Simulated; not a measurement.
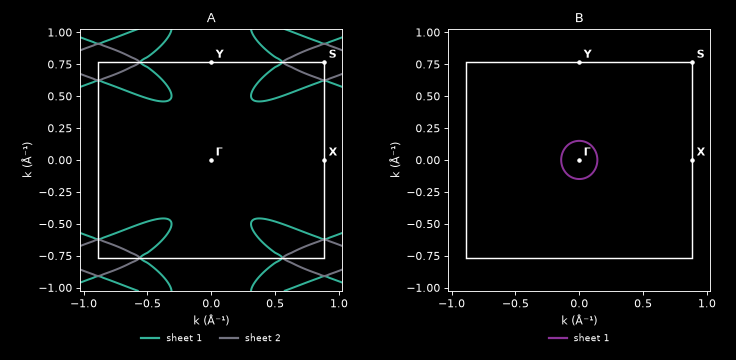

Constant-energy contours of a InClO monolayer (space group of the slab cell Pmmn) near its two band edges (0.10 eV into the valence band, 0.20 eV into the conduction band), in unknown order.

Level of theory: DFT PBE, scalar-relativistic, plane waves, PAW; levels and slopes on a dense k mesh at the converged density. No spin polarisation. Mesh 46×40×1, interpolated with the band slopes. Unrelaxed database geometry. The cell comes from a database of computed structures, not from a measurement.

Masses come from a second pass at points close to the extrema; at the energies drawn a band may no longer be parabolic.

Which panel shows the holes and which the electrons?

Answer. A shows the valence band (holes), B the conduction band (electrons).

Describe the extrema and the gap.

Answer. Valence band (extrema up to 0.10 eV from the edge): one maximum at S, two bands meeting there. Band 26 forms the valence edge; band 25 meets it there.
Conduction band (extrema up to 0.20 eV from the edge): one minimum at Γ, principal masses 0.36 and 0.42 mₑ. Band 27 forms the conduction edge.
The gap is indirect, 2.78 eV at this level of theory (semilocal functionals give gaps that are too small, and can reorder valleys that lie close).

Spin-orbit coupling, left out here, can change the gap, its kind, the place of the band edges and the masses, since the compound holds In.

Time for the whole run: 2.7 min on 2 threads of Arm Neoverse V1, with other jobs on the host, peak memory 2.1 GiB.
